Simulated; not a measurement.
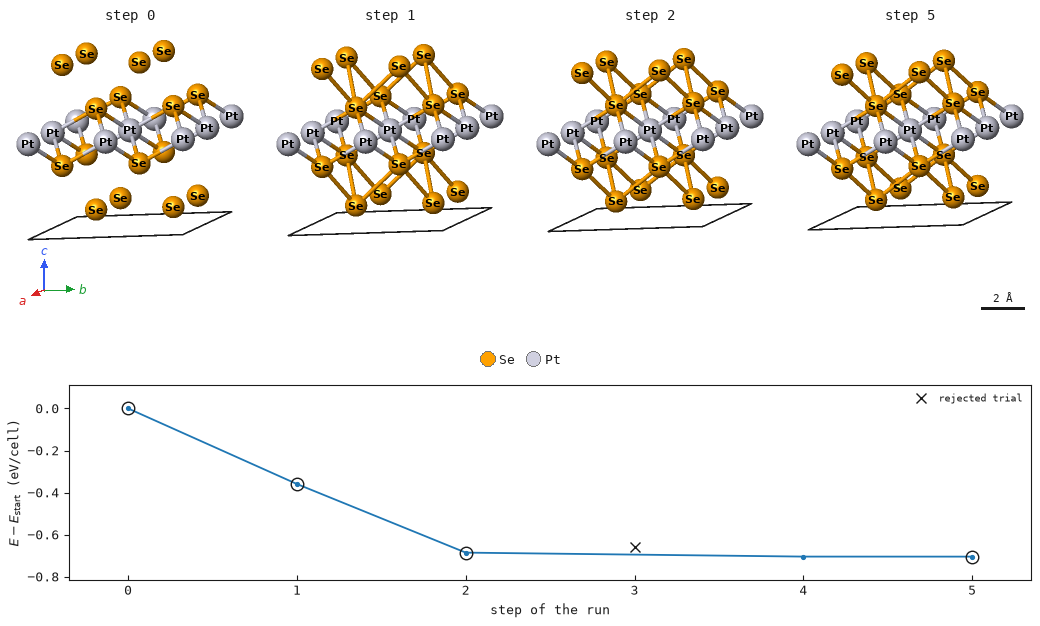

Frames of a relaxation of a slab of composition PtSe4 (cut from the P-3m1 phase), marked on the history of the run. A ball-and-stick model of the 2 × 2 repeat of the cell, outlined in the plane, without the vacuum, seen slightly off an axis.

The slab is the (0 0 1) face of PtSe2.

Method: DFT PBEsol, scalar-relativistic, plane waves, PAW. Settings: plane-wave cutoff 420 eV; k-point mesh 9 × 9 × 1; occupations gaussian; smearing width 0.1 eV; no spin polarisation; dipole correction; atoms relaxed in a fixed cell; force threshold 0.02 eV/Å; at most 60 steps.

**Describe the path.**

The energy falls by 0.705 eV per cell of the calculation in 4 accepted moves (5 points after the start). Largest force component: 0.89 eV/Å at the start, 0.006 eV/Å at the end. The line search rejected the trial step at point 3 of the run, counted from 0. The largest moves relative to the structure's centre, 0.47 Å, are those of Se atoms. Pt stays in place. The lattice vectors keep their values. Near-neighbour distances that change, for instance: Se–Se 3.182 → 2.776 Å, Pt–Se 2.514 → 2.582 Å. Among the angles between lasting bonds that change: Se–Pt–Se 83.2° → 86.5°, Se–Pt–Se 96.8° → 93.5°, Pt–Se–Pt 96.8° → 93.5°. The run took 46 s on 2 threads of Arm Neoverse V2, with other jobs on the host, peak memory 0.47 GiB. From step 0 to 1: Se atoms move most (0.19 Å), energy −0.359 eV per cell of the calculation. From step 1 to 2: Se atoms move most (0.19 Å), energy −0.326 eV per cell of the calculation. From step 2 to 5: Se atoms move most (0.08 Å), energy −19.0 meV per cell of the calculation.
